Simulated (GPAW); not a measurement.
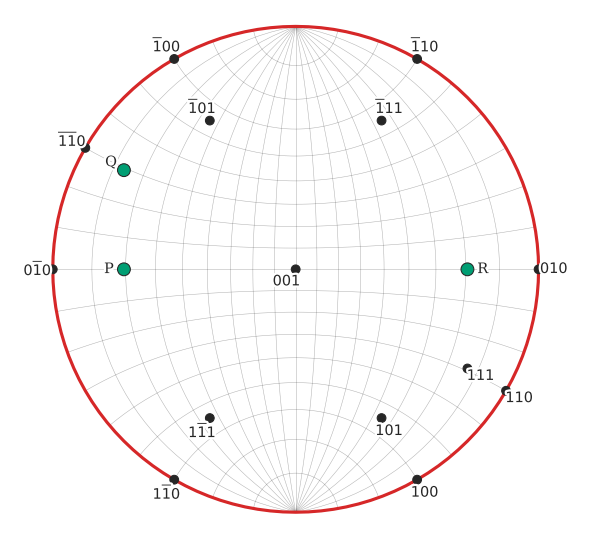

Crystal: LaAlO₃, an entry of the Crystallography Open Database, as set up for an electronic-structure calculation. Stereographic projection of plane normals (upper hemisphere) centred on (0 0 1). The drawing is computed from the coordinates (standard cell, symmetry found to 0.002 Å).

a = 5.386 Å, b = 5.386 Å, c = 13.191 Å, α = 90.00°, β = 90.00°, γ = 120.00°.

Question: Index the poles marked P, Q, R.

Answer: P is (0 −1 1), in four indices (0 −1 1 1), 70.5° from the centre; Q is (−1 −1 1), in four indices (−1 −1 2 1), 78.5° from the centre; R is (0 1 1), in four indices (0 1 −1 1), 70.5° from the centre.

Question: Which zone does the coloured great circle trace?

Answer: The zone [0 0 1]: its poles satisfy l = 0.

Question: What is the angle between the normals of (0 1 1) and (1 −1 1), and what are their d_hkl = 1/|g|?

Answer: 109.5°; d = 4.398 Å and 4.398 Å.

The PBE single point behind this (10 atoms in its input) took 6.4 min of wall time on one thread of Arm Neoverse V1. The host was shared with other jobs.
